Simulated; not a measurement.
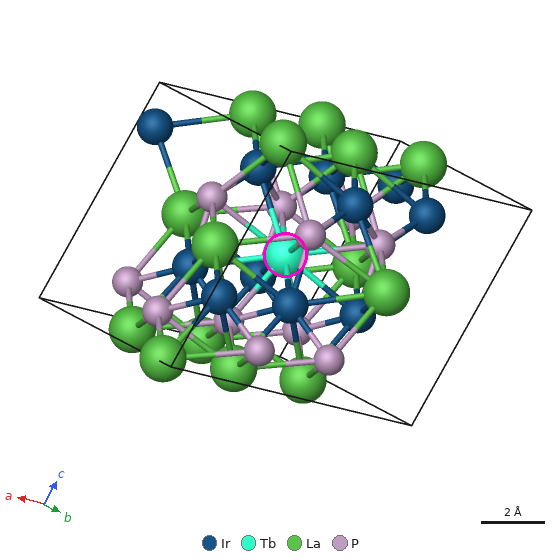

Drawn in the ball-and-stick manner and seen from a general direction. The supercell is drawn as a box. The host is LaPIr, in a cell of 30 sites, and the cell is neutral. A ring marks the defect's site.

> Identify the point defect.

Terbium on a lanthanum site (a substitutional impurity). It is bonded to six Ir and six P (about 3.0 to 3.1 Å to Ir, 3.1 Å to P).

The atoms were relaxed in the host's cell with DFT PBEsol, scalar-relativistic, plane waves, PAW.

The PBEsol relaxation behind this (30 atoms in its input) took 6.6 min of wall time on 8 threads of AMD EPYC 9R45 (Zen 5), with a peak memory of 11 GiB. The machine was shared, so the time is rough. The program was a development build.
